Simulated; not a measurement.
System: Ni3Ge.

Input file:

```
crystal:
  lattice:
    - [3.5303341067, 0.0, 0.0]
    - [0.0, 3.5303341067, 0.0]
    - [0.0, 0.0, 3.5303341067]
  atoms:
    - { symbol: Ni, position: [0.5, 0.0, 0.5], spin: 1.5 }
    - { symbol: Ni, position: [0.0, 0.5, 0.5], spin: 1.5 }
    - { symbol: Ni, position: [0.5, 0.5, 0.0], spin: 1.5 }
    - { symbol: Ge, position: [0.0, 0.0, 0.0] }
magnetization:
  spin_polarized: true
kpoints:
  mp_grid: { grid: [8, 8, 8] }
scf:
  occupations: { method: fermi_dirac, width: 0.05 }
  lower_state_search: "off"
hamiltonian:
  xc: lda
  pseudopotentials: { kind: paw }
output:
  forces: true
  stress: true
  eigenvalues: true
  populations: true
  dos: { projected: true, de: 0.1, e_range: [-8, 5] }
  write_density: true
  write_potential: true
  elf: true
  volumetric_format: npy
```

Run with:

```sh
dft run input.yaml --threads 2 --pin off --max-ram 6144MiB --backend cpu --events-out ev --progress --plain --runs-dir out
```

Below, planes, directions and counts refer to the conventional cell (a = 3.53 Å, b = 3.53 Å, c = 3.53 Å, α = 90.00°, β = 90.00°, γ = 90.00°).

Space group Pm-3m; a cell that goes back to a database of computed crystals (as listed there, or changed since), not necessarily the ambient phase; computed pressure about −8 GPa in this cell; the program warned that a starting moment wasn't kept; spin-polarised, but the moments vanished.

Computed with DFT, LDA, PAW with the program's default frozen-core files, scalar-relativistic.

**What can the converged valence pseudo-density and electron localisation function tell about the bonding?**

Ni–Ge (2.50 Å): ρ at the midpoint is about 0.36 e/Å³; the ELF is about 0.35 at the midpoint.

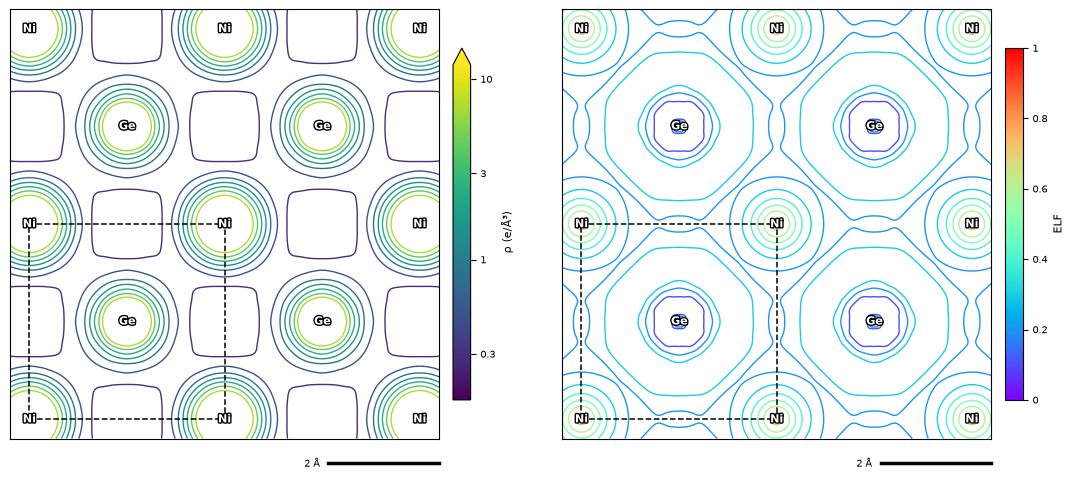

Computed valence pseudo-density and electron localisation function on the (001) plane of the conventional cell, in this order. 

In a PAW calculation such maps are meaningful between the atoms, not at the nuclei.

Time and hardware: the run behind this (4 atoms in its input) took 9.4 s (wall time) on 2 threads of Arm Neoverse V1, with a peak memory of 0.38 GiB. The host was shared with other jobs. The program was a development build.
